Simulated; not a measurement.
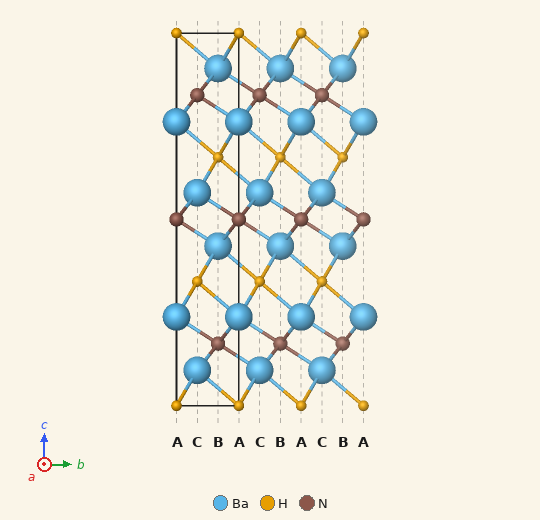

Projection along an edge of the hexagonal mesh, stacking direction c upwards. The dashed lines mark the three columns A (0, 0), B (1/3, 2/3) and C (2/3, 1/3). The sequence starts with the first layer at or above the cell's origin.

Ba2HN (space group R-3m, No. 166): coordinates from a relaxation at fixed volume with the program, DFT PBE, scalar-relativistic, plane waves, PAW.

**Read off the stacking sequence over one period.**

H(A) – Ba(C) – N(B) – Ba(A) – H(C) – Ba(B) – N(A) – Ba(C) – H(B) – Ba(A) – N(C) – Ba(B) (twelve layers in 21.01 Å).

Heights of the layers:

| layer | atoms (column) | height (Å) | to next (Å) |
| --- | --- | --- | --- |
| 1 | H(A) | 0.00 | 2.00 |
| 2 | Ba(C) | 2.00 | 1.50 |
| 3 | N(B) | 3.50 | 1.50 |
| 4 | Ba(A) | 5.01 | 2.00 |
| 5 | H(C) | 7.00 | 2.00 |
| 6 | Ba(B) | 9.00 | 1.50 |
| 7 | N(A) | 10.50 | 1.50 |
| 8 | Ba(C) | 12.01 | 2.00 |
| 9 | H(B) | 14.00 | 2.00 |
| 10 | Ba(A) | 16.00 | 1.50 |
| 11 | N(C) | 17.50 | 1.50 |
| 12 | Ba(B) | 19.01 | 2.00 |

Time and hardware: the PBE fixed-volume relaxation behind this (4 atoms in its input) took 40 s of wall time on one thread of Arm Neoverse V2. Command: `dft run input.yaml --threads 1 --pin off --max-ram 2560MiB --backend cpu --events-out ev --progress --plain --runs-dir out`. The host was shared, so the time is rough. The program was a development build.
